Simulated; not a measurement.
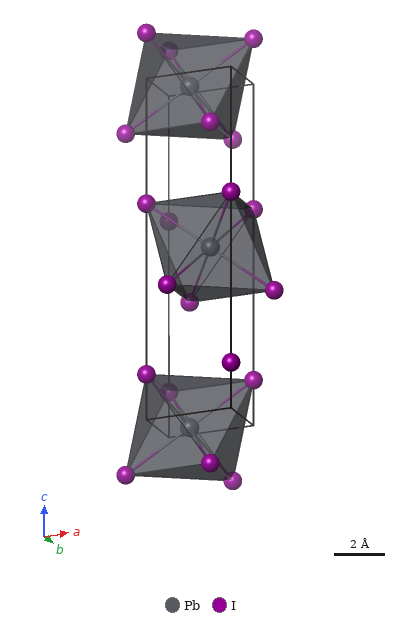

Fig. 1: The input geometry (polyhedral view of the cell of the calculation, seen at an oblique angle; polyhedra are completed across the faces of the cell).

Single-point calculation of PbI₂

PbI₂ (P6₃mc, 6 atoms in the cell), computed with DFT PBE+D3(BJ), scalar-relativistic, plane waves, PAW, no spin polarisation.

The structure derives from an entry of the Crystallography Open Database. Figures and captions count atoms from 1; the log counts them from 0 in places.

**The program's output**
```
Engine: dft, x86_64-unknown-linux-gnu
Pseudopotentials: kind: paw
Pseudopotential: Pb, paw, valence charge 14, recommended cutoff 420 eV (normal), Pb.paw
Pseudopotential: I, paw, valence charge 17, recommended cutoff 420 eV (normal), I.paw
Functional definition: PBE
  parameter kappa = 0.804
  parameter beta = 0.06672455060314922
  exchange = pbe_x(kappa = kappa, mu = beta*pi^2/3)
  correlation = pbe_c(beta = beta)
Crystal: 6 atoms, lattice volume = 251.022 Å³
Basis set: ecut = 420 eV, 4937 PW (Γ), exchange–correlation on 64×64×192 points (8 copies of the dense FFT grid, shifted against one another)
Bands: 58, of which v1, the nominal top of the filled ones, is band 48 counted from 1 (47 counted from 0)
Symmetry: 12 space group operations
Space group: P63mc (ITA 186), of the structure as read, at distance tolerance 6.3e-5 Å
k-points: 14 of 72
Non-local potential: Pb, projectors of the file, l = 0: 2, l = 1: 2, l = 2: 2, l = 3: 2
Non-local potential: I, projectors of the file, l = 0: 2, l = 1: 2, l = 2: 2, l = 3: 2
PAW form: soft (Blöchl's): semilocal exchange-correlation on the pseudo side does not see the compensation charge
PAW one-centre angular grid: Pb, 590 points (default); XC on 64 Gauss nodes
PAW one-centre angular grid: I, 590 points (default); XC on 64 Gauss nodes
Initial density: superposition of atomic densities (neutral atoms: chi_scale 0, normalization atom), corrected by the library's trained network
Initial wavefunctions: pseudopotential atomic-orbital guess
Functional: x = pbe(κ = 0.804, μ = 0.2195149727645171), c = pbe(β = 0.06672455060314922)
SCF iter   1: F=—  HF=-53870.189055 eV  |F-HF|=—  |Δ(HF+E_count)|=         —  Δρ=6.58e-4  dr2=9.78e-4  ethr=1.77e-3  ⟨swp⟩=9.9  Hψ=3626  notcnv=0
preconditioner: auto → Resta (q_TF=auto, 2.324 Å⁻¹)  ε∞=2.7  [insulator: Δε(μ)=2.212 eV  Ē_g=13.439 eV  σ=0.100 eV  W_gap=1.00  n_scr=52 (ndim 8)  ℏωp=17.5 eV  f_vac=0.120  D(μ)=0.00/eV (n_scr^D=0)  ε∞_Penn≈2.7]
SCF iter   2: F=—  HF=-53870.186468 eV  |F-HF|=—  |Δ(HF+E_count)|=   2.59e-3  Δρ=4.79e-4  dr2=5.16e-4  ethr=1.02e-6  ⟨swp⟩=3.0  Hψ=1919  notcnv=0
SCF iter   3: F=—  HF=-53870.186535 eV  |F-HF|=—  |Δ(HF+E_count)|=   6.76e-5  Δρ=2.89e-4  dr2=1.37e-4  ethr=5.37e-7  ⟨swp⟩=2.8  Hψ=1436  notcnv=0
automatic band count: iteration 3 solves 56 bands in place of 58: the levels show a gap, and the empty bands left out lie too high to hold charge; the band table lists the bands solved (type scf.n_extra_bands for more)
SCF iter   4: F=—  HF=-53870.186717 eV  |F-HF|=—  |Δ(HF+E_count)|=   1.81e-4  Δρ=4.92e-5  dr2=6.94e-6  ethr=1.42e-7  ⟨swp⟩=2.0  Hψ=1405  notcnv=0
SCF iter   5: F=—  HF=-53870.186869 eV  |F-HF|=—  |Δ(HF+E_count)|=   1.52e-4  Δρ=3.61e-5  dr2=3.30e-6  ethr=7.23e-9  ⟨swp⟩=2.7  Hψ=1482  notcnv=0
SCF iter   6: F=-53870.186869 eV  HF=-53870.186869 eV  |F-HF|=2.95e-8  |Δ(HF+E_count)|=   1.71e-7  Δρ=5.36e-6  dr2=6.94e-8  ethr=1.04e-10  ⟨swp⟩=9.4  Hψ=4156  notcnv=0
SCF 1 converged in 6 iterations: F = -53870.186869 eV  dr2 = 6.94e-8
  greatest PAW one-centre occupation: 0.999 electrons in one spin orbital (limit 2), on the I atom at site 3 (counted from 0), in its partial waves of l = 2
SCF converged after 6 iterations
Free energy (F): -53870.186869 eV
Harris-Foulkes:  -53870.186869 eV  (|F-HF|=2.95e-8)
Internal energy: -53870.186869 eV  (E = F + TS)
E sigma→0 (E₀):  -53870.186869 eV
Fermi energy:    6.282523 eV
--- Per-component energies (eV) ---
  E_band       = -1742.749342
  E_kinetic    = 1328.414198
  E_local      = -10982.853956  (includes V_loc(G=0)·N_el)
  E_nonlocal   = 336.050454
  E_hartree    = 5339.755174
  E_xc         = -954.446997
  E_vxc        = -779.411036  (∫ρ·V_xc dr)
  E_paw        = -40069.646117  (= ΣΔE_a)
  E_vpaw       = -2324.439203  (= ΣTr[D̂ρ^β])
  E_aug_tail   = 0.000045  (compensation charges beyond the density's cutoff)
  E_ewald      = -8865.639615
  E_disp       = -1.820055  (pairwise vdW)
  E_smearing   = -0.000000  (= −TS)
  E_closure    = -0.000000  (closes the sum)
  Σ components = -53870.186869   (vs F -53870.186869, Δ=0.00e0)
--- Forces (eV/Å), atoms counted from 1 ---
  atom   1  Pb     0.00000000    -0.00000000    -0.00163807
  atom   2  Pb    -0.00000000    -0.00000000    -0.00163807
  atom   3  I     -0.00000000     0.00000000    -0.13674665
  atom   4  I      0.00000000    -0.00000000    -0.13674665
  atom   5  I      0.00000000    -0.00000000     0.13838664
  atom   6  I     -0.00000000     0.00000000     0.13838664
  max |Σ_I F_I| component: 3.84e-6 eV/Å
--- Stress (GPa, compression-positive) ---
        0.390901       0.000000       0.000000
        0.000000       0.390901      -0.000000
        0.000000      -0.000000       0.525315
  P = ⅓ Tr σ = 0.4357 GPa (4.357 kbar)
--- Band table (eV; the first three rows and the last of 14) ---
  k-point 0: bands = ["-38.7599", "-38.7599", "-38.7599", "-38.7599", "-38.7596", "-38.7595", "-38.7566", "-38.7566", "-38.7566", "-38.7566", "-38.7555", "-38.7555", "-38.7555", "-38.7555", "-38.7551", "-38.7551", "-38.7519", "-38.7519", "-38.7519", "-38.7519", "-10.9853", "-10.9853", "-10.9853", "-10.9853", "-10.9710", "-10.9710", "-10.9633", "-10.9633", "-10.9633", "-10.9633", "-7.0682", "-6.8937", "-6.5587", "-6.3222", "-1.7500", "-1.5628", "3.2315", "3.9674", "3.9808", "3.9808", "4.1406", "4.1406", "4.2130", "4.2130", "4.3983", "4.3983", "4.4140", "5.1768", "7.3882", "7.6056", "8.3575", "8.3575", "8.4534", "8.4534", "11.4940", "11.5117"]
  k-point 1: bands = ["-38.7599", "-38.7599", "-38.7599", "-38.7599", "-38.7595", "-38.7595", "-38.7566", "-38.7566", "-38.7566", "-38.7566", "-38.7555", "-38.7555", "-38.7555", "-38.7555", "-38.7551", "-38.7551", "-38.7519", "-38.7519", "-38.7519", "-38.7519", "-10.9853", "-10.9853", "-10.9853", "-10.9853", "-10.9710", "-10.9710", "-10.9633", "-10.9633", "-10.9633", "-10.9633", "-6.9986", "-6.9986", "-6.4232", "-6.4232", "-1.6575", "-1.6575", "3.5036", "3.5036", "4.0339", "4.0339", "4.0339", "4.0339", "4.3324", "4.3324", "4.3324", "4.3324", "4.8879", "4.8879", "7.4968", "7.4968", "8.4054", "8.4054", "8.4054", "8.4054", "11.6933", "11.6933"]
  k-point 2: bands = ["-38.7599", "-38.7599", "-38.7599", "-38.7599", "-38.7595", "-38.7595", "-38.7566", "-38.7566", "-38.7566", "-38.7566", "-38.7555", "-38.7555", "-38.7555", "-38.7555", "-38.7551", "-38.7551", "-38.7519", "-38.7519", "-38.7519", "-38.7519", "-10.9953", "-10.9952", "-10.9822", "-10.9822", "-10.9685", "-10.9684", "-10.9647", "-10.9647", "-10.9617", "-10.9617", "-6.9447", "-6.7806", "-6.4802", "-6.2677", "-1.8247", "-1.7207", "2.9063", "3.2962", "3.3485", "3.6571", "3.7159", "3.8273", "3.8482", "4.2021", "4.4555", "4.5229", "4.8415", "5.0013", "7.8398", "8.1141", "8.5066", "8.5818", "8.7199", "8.7416", "11.3261", "11.7387"]
  k-point 13: bands = ["-38.7600", "-38.7600", "-38.7599", "-38.7599", "-38.7594", "-38.7594", "-38.7565", "-38.7565", "-38.7565", "-38.7565", "-38.7555", "-38.7555", "-38.7555", "-38.7555", "-38.7550", "-38.7550", "-38.7518", "-38.7518", "-38.7518", "-38.7518", "-11.0044", "-11.0044", "-11.0044", "-11.0044", "-10.9601", "-10.9601", "-10.9601", "-10.9601", "-10.9577", "-10.9577", "-6.2493", "-6.2493", "-6.2446", "-6.2446", "-2.3328", "-2.3328", "2.3418", "2.3418", "2.3682", "2.3682", "2.5984", "2.5984", "3.9778", "3.9778", "3.9856", "3.9856", "4.7793", "4.7793", "8.8966", "8.8966", "8.9530", "8.9530", "9.5285", "9.5285", "12.1314", "12.1314"]
```

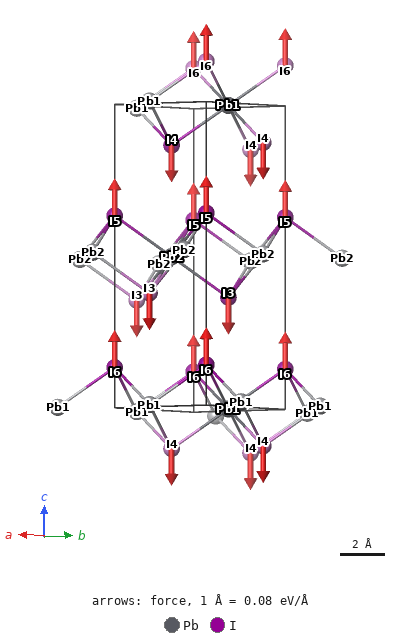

Fig. 2: Forces on the atoms as red arrows (ball-and-stick view of the cell of the calculation, seen at an oblique angle; neighbours outside the cell are drawn fainter; atoms are numbered from 1 in the order of the input); the smallest are left out. The largest act on all 4 I atoms (0.14 eV/Å). The geometry is not a stationary point of this energy.

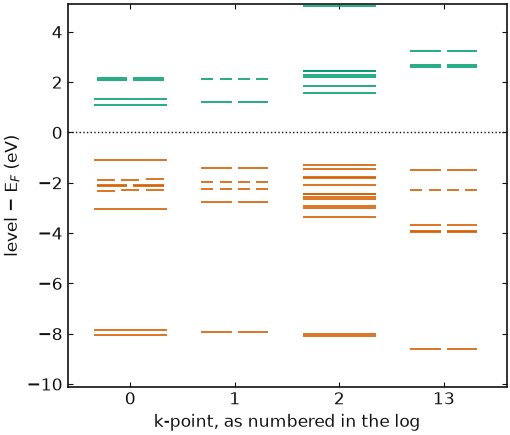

Fig. 3: Kohn–Sham levels near the Fermi level (dotted) at the few k-points that the log prints; levels within 0.02 eV of each other stand side by side. Among these points the highest filled and lowest empty levels are 2.21 eV apart, which is the gap on the mesh.

The run was set up as follows.

**The input**
```yaml
crystal:
  lattice:
    - [4.5570011922, 0.0, 0.0]
    - [-2.2785005962, 3.9464787976, 0.0]
    - [0.0, 0.0, 13.9580006875]
  atoms:
    - { symbol: Pb, position: [0.3333333333, 0.6666666667, 0.0] }
    - { symbol: Pb, position: [0.6666666667, 0.3333333333, 0.5] }
    - { symbol: I, position: [0.3333333333, 0.6666666667, 0.367] }
    - { symbol: I, position: [0.6666666667, 0.3333333333, 0.867] }
    - { symbol: I, position: [0.0, 0.0, 0.633] }
    - { symbol: I, position: [0.0, 0.0, 0.133] }
basis:
  ecutwfc: 420
kpoints:
  mp_grid: { grid: [6, 6, 2] }
hamiltonian:
  xc: pbe
  dispersion: d3bj
scf:
  occupations: { method: gaussian, width: 0.1 }
output:
  forces: true
  stress: true
  eigenvalues: true
```

Launched with:
```bash
dft run input.yaml --threads 4 --pin off --max-ram 10240MiB --backend cpu --events-out ev --progress --plain --runs-dir out
```

**Key numbers**

```json
{"quantity": "outcome", "value": "converged"}
{"quantity": "space group (tolerance 0.01 Å)", "value": "P6₃mc (186)"}
{"quantity": "electrons treated", "value": "96"}
{"quantity": "free energy", "value": "−53870.1869 eV"}
{"quantity": "Fermi energy", "value": "6.283 eV"}
{"quantity": "gap on the k-point mesh", "value": "2.21 eV"}
{"quantity": "pressure", "value": "0.44 GPa"}
{"quantity": "largest force (length of the vector)", "value": "0.138 eV/Å"}
{"quantity": "hardware", "value": "4 threads of Intel Xeon @ 2.60GHz (Ice Lake), 24 GiB of memory available, shared host"}
{"quantity": "wall time", "value": "3 s (CPU time 11 s)"}
{"quantity": "peak memory", "value": "0.72 GiB"}
```

Spin–orbit coupling is left out, which matters for Pb.
